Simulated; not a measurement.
Input

```
crystal:
  lattice:
    - [8.133461, 0.0, 0.0]
    - [0.0, 9.708315, 0.0]
    - [0.0, 0.0, 8.448625]
  atoms:
    - { symbol: Cs, position: [0.539255, 0.75, 0.210021] }
    - { symbol: Cs, position: [0.039255, 0.75, 0.289979] }
    - { symbol: Cs, position: [0.460745, 0.25, 0.789979] }
    - { symbol: Cs, position: [0.960745, 0.25, 0.710021] }
    - { symbol: B, position: [0.087259, 0.25, 0.118323] }
    - { symbol: B, position: [0.587259, 0.25, 0.381677] }
    - { symbol: B, position: [0.912741, 0.75, 0.881677] }
    - { symbol: B, position: [0.412741, 0.75, 0.618323] }
    - { symbol: B, position: [0.273113, 0.362746, 0.348153] }
    - { symbol: B, position: [0.773113, 0.137254, 0.151847] }
    - { symbol: B, position: [0.726887, 0.862746, 0.651847] }
    - { symbol: B, position: [0.226887, 0.637254, 0.848153] }
    - { symbol: B, position: [0.726887, 0.637254, 0.651847] }
    - { symbol: B, position: [0.226887, 0.862746, 0.848153] }
    - { symbol: B, position: [0.273113, 0.137254, 0.348153] }
    - { symbol: B, position: [0.773113, 0.362746, 0.151847] }
    - { symbol: B, position: [0.244525, 0.471209, 0.084787] }
    - { symbol: B, position: [0.744525, 0.028791, 0.415213] }
    - { symbol: B, position: [0.755475, 0.971209, 0.915213] }
    - { symbol: B, position: [0.255475, 0.528791, 0.584787] }
    - { symbol: B, position: [0.755475, 0.528791, 0.915213] }
    - { symbol: B, position: [0.255475, 0.971209, 0.584787] }
    - { symbol: B, position: [0.244525, 0.028791, 0.084787] }
    - { symbol: B, position: [0.744525, 0.471209, 0.415213] }
    - { symbol: O, position: [0.34663, 0.75, 0.78695] }
    - { symbol: O, position: [0.84663, 0.75, 0.71305] }
    - { symbol: O, position: [0.65337, 0.25, 0.21305] }
    - { symbol: O, position: [0.15337, 0.25, 0.28695] }
    - { symbol: O, position: [0.315083, 0.464151, 0.233472] }
    - { symbol: O, position: [0.815083, 0.035849, 0.266528] }
    - { symbol: O, position: [0.684917, 0.964151, 0.766528] }
    - { symbol: O, position: [0.184917, 0.535849, 0.733472] }
    - { symbol: O, position: [0.684917, 0.535849, 0.766528] }
    - { symbol: O, position: [0.184917, 0.964151, 0.733472] }
    - { symbol: O, position: [0.315083, 0.035849, 0.233472] }
    - { symbol: O, position: [0.815083, 0.464151, 0.266528] }
    - { symbol: O, position: [0.138135, 0.372273, 0.032109] }
    - { symbol: O, position: [0.638135, 0.127727, 0.467891] }
    - { symbol: O, position: [0.861865, 0.872273, 0.967891] }
    - { symbol: O, position: [0.361865, 0.627727, 0.532109] }
    - { symbol: O, position: [0.861865, 0.627727, 0.967891] }
    - { symbol: O, position: [0.361865, 0.872273, 0.532109] }
    - { symbol: O, position: [0.138135, 0.127727, 0.032109] }
    - { symbol: O, position: [0.638135, 0.372273, 0.467891] }
    - { symbol: O, position: [0.096901, 0.75, 0.877185] }
    - { symbol: O, position: [0.596901, 0.75, 0.622815] }
    - { symbol: O, position: [0.903099, 0.25, 0.122815] }
    - { symbol: O, position: [0.403099, 0.25, 0.377185] }
    - { symbol: O, position: [0.286953, 0.584224, 0.995962] }
    - { symbol: O, position: [0.786953, 0.915776, 0.504038] }
    - { symbol: O, position: [0.713047, 0.084224, 0.004038] }
    - { symbol: O, position: [0.213047, 0.415776, 0.495962] }
    - { symbol: O, position: [0.713047, 0.415776, 0.004038] }
    - { symbol: O, position: [0.213047, 0.084224, 0.495962] }
    - { symbol: O, position: [0.286953, 0.915776, 0.995962] }
    - { symbol: O, position: [0.786953, 0.584224, 0.504038] }
kpoints:
  mp_grid: { grid: [3, 3, 3] }
scf:
  occupations: { method: fermi_dirac, width: 0.02 }
hamiltonian:
  xc: r2scan
  pseudopotentials: { kind: paw }
output:
  forces: true
  stress: true
  populations: true
  efg:
    quadrupole_moments_barn: { Cs: -0.00343, B: 0.04059, O: -0.02558 }
    contact_densities: true
  write_density: true
  write_potential: true
  elf: true
  volumetric_format: npy
```

Launched as:

```sh
dft run input.yaml --threads 1 --pin off --max-ram 3072MiB --backend cpu --events-out ev --progress --plain --runs-dir out
```

Below, planes, directions and counts refer to the conventional cell (a = 8.13 Å, b = 9.71 Å, c = 8.45 Å, α = 90.00°, β = 90.00°, γ = 90.00°).

Space group Pnma; a cell that goes back to a database of computed crystals (as listed there, or changed since), not necessarily the ambient phase; not relaxed (largest force 0.3 eV/Å); computed pressure about −4 GPa in this cell.

Computed with an electronic-structure code, DFT, r2SCAN, plane-wave PAW, default files, scalar-relativistic.

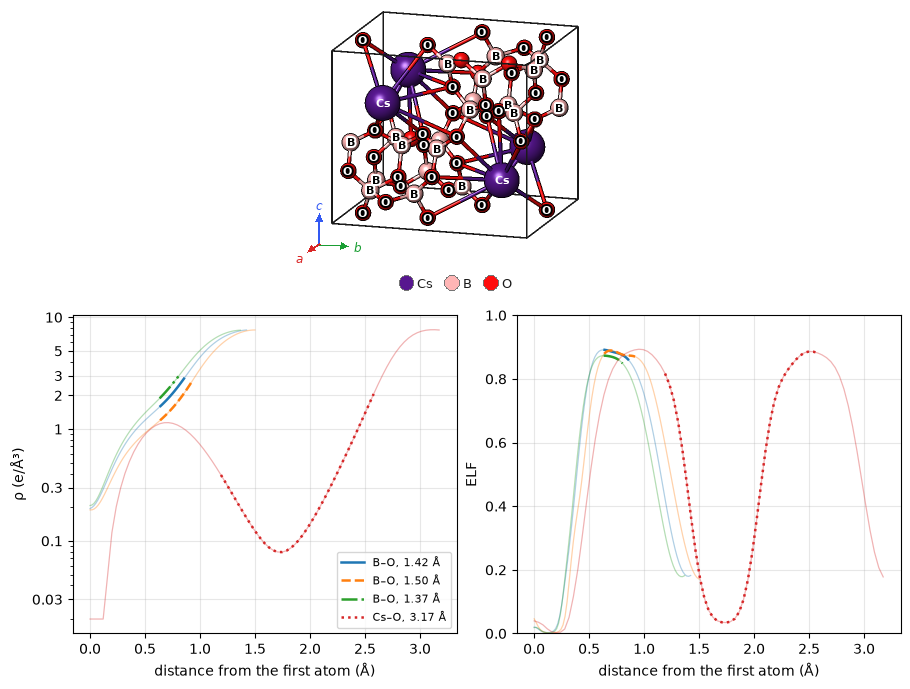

CsB₅O₈. Valence charge density (pseudo) and electron localisation function along straight lines between neighbouring atoms. Thin, pale parts lie inside the atomic spheres. The structure is drawn too.

The density is the valence pseudo-density of a PAW calculation; it isn't the true density close to the nuclei.

What can be read from the curves?

B–O (1.42 Å): ρ at the midpoint is about 1.9 e/Å³; the ELF peaks at about 0.90 between the atoms (a shared but strongly polarised pair).
B–O (1.50 Å): ρ is about 1.5 e/Å³ halfway; the ELF peaks at about 0.90 between the atoms; a polar covalent bond.
B–O (1.37 Å): ρ is about 2.1 e/Å³ halfway; the ELF peaks at about 0.85 between the atoms (a shared but strongly polarised pair).
Cs–O (3.17 Å): the density is about 0.1 e/Å³ at the midpoint, with its minimum of 0.08 e/Å³ about 1.7 Å from Cs; the ELF is about 0.05 at the midpoint; an ionic contact with no shared pair.

Run time: the run behind this (56 atoms in its input) took 5.1 min of wall time on one thread of Arm Neoverse V1. The host was shared with other jobs. The program was a development build.
